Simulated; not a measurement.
HfTe₂ (3 atoms in the cell, total charge −6), run with an electronic-structure code.

```
crystal:
  lattice:
    - [3.8886404503, 0.0, 0.0]
    - [-1.9443202252, 3.3676614161, 0.0]
    - [0.0, 0.0, 6.5687984531]
  atoms:
    - { symbol: Hf, position: [0.0, 0.0, 0.0] }
    - { symbol: Te, position: [0.3333333333, 0.6666666667, 0.2727777159] }
    - { symbol: Te, position: [0.6666666667, 0.3333333333, 0.7272222841] }
basis:
  ecutwfc: 420
kpoints:
  mp_grid: { grid: [12, 12, 6] }
hamiltonian:
  xc: pbe
  dispersion: d3bj
scf:
  occupations: { method: gaussian, width: 0.1 }
  max_iter: 100
output:
  forces: true
  eigenvalues: true
  stress: true
total_charge: -6
```

Command:
```bash
dft run input.yaml --threads 1 --pin off --max-ram 2560MiB --backend cpu --events-out ev --progress --plain --runs-dir out
```

### What does the convergence history look like?

It converged, after 18 iterations. The residual falls unevenly and jumps up by a factor of two or more twice on the way down. The input holds a fault (a charge that the system can't hold). The SCF closed all the same, which doesn't make the results meaningful for the real system.

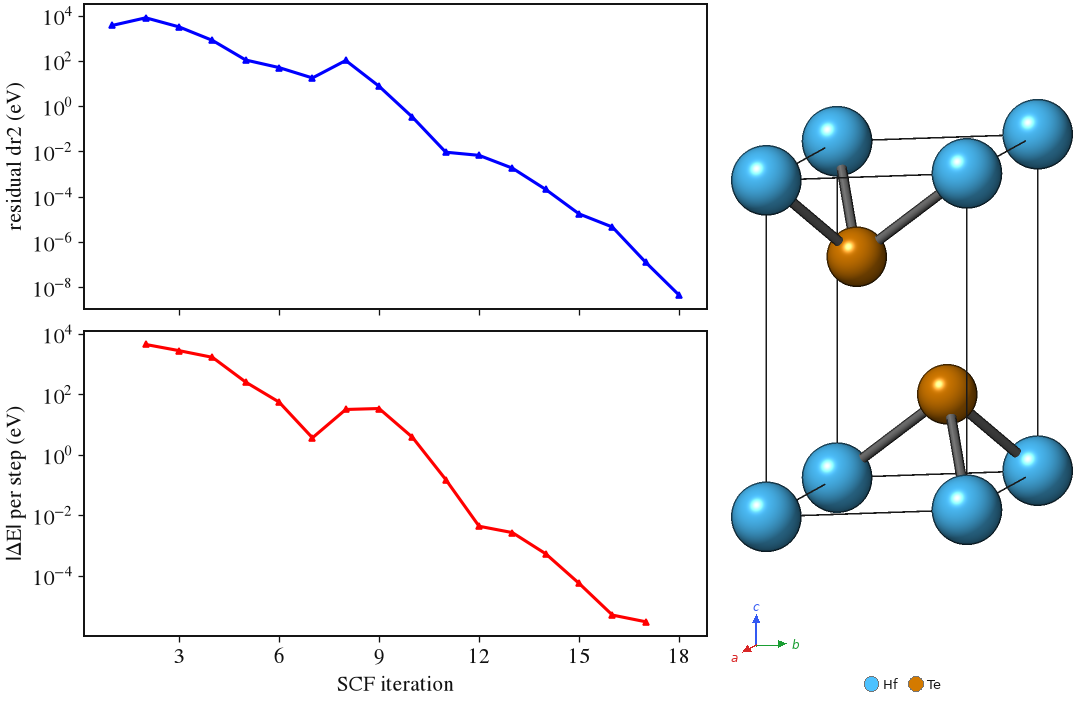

Beside the plot: the structure in its conventional cell.

SCF iterations of a calculation: density residual dr2, step-to-step change of the Harris–Foulkes energy. Energy differences below 3 × 10⁻⁶ eV aren't drawn. The starting density is a sum of atomic densities corrected by a trained network.
